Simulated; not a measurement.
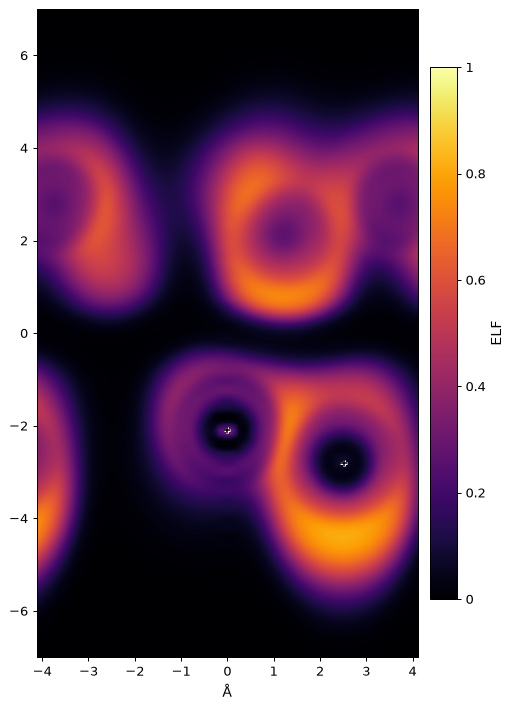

The electron localisation function on a plane through atoms (crosses mark nuclei in the plane).

Theory: DFT PBE+D3(BJ), scalar-relativistic, plane waves, PAW.

Candidates:
A. WSe$_{2}$, a = 3.28 Å, b = 3.28 Å, c = 12.79 Å, α = 90.00°, β = 90.00°, γ = 120.00°. Space group P6₃/mmc; a cell that goes back to a database of computed crystals (as listed there, or changed since), not necessarily the ambient phase; PAW files of the earlier set (soft_1).
B. Mo$_{2}$N (slab), a = 2.77 Å, b = 2.77 Å, c = 23.14 Å, α = 90.00°, β = 90.00°, γ = 120.00°. Not relaxed (largest force 0.8 eV/Å); computed without spin polarisation; PAW files of the earlier set (soft_1).
C. GaSb (slab), a = 4.35 Å, b = 4.35 Å, c = 18.91 Å, α = 90.00°, β = 90.00°, γ = 120.00°. PAW files of the earlier set (soft_1).

Question: Which candidate gave the map?

Answer: Candidate C: GaSb on the (110) plane of the calculation cell, a cut from vacuum to vacuum, which holds Ga and Sb. Ga–Sb (2.61 Å): the ELF peaks at about 0.70 between the atoms.

Wall time of the runs: PBE+D3(BJ) single point (2 runs, 4 to 6 atoms), 9.6 to 13 s each on 1 to 2 threads of Intel Xeon 6975P-C (Granite Rapids); PBE+D3(BJ) cell relaxation (6 atoms), 13 min on one thread of Intel Xeon Platinum 8259CL (Skylake/Cascade Lake). Each time covers all that its run computed. The hosts were shared, and the program was a development build.
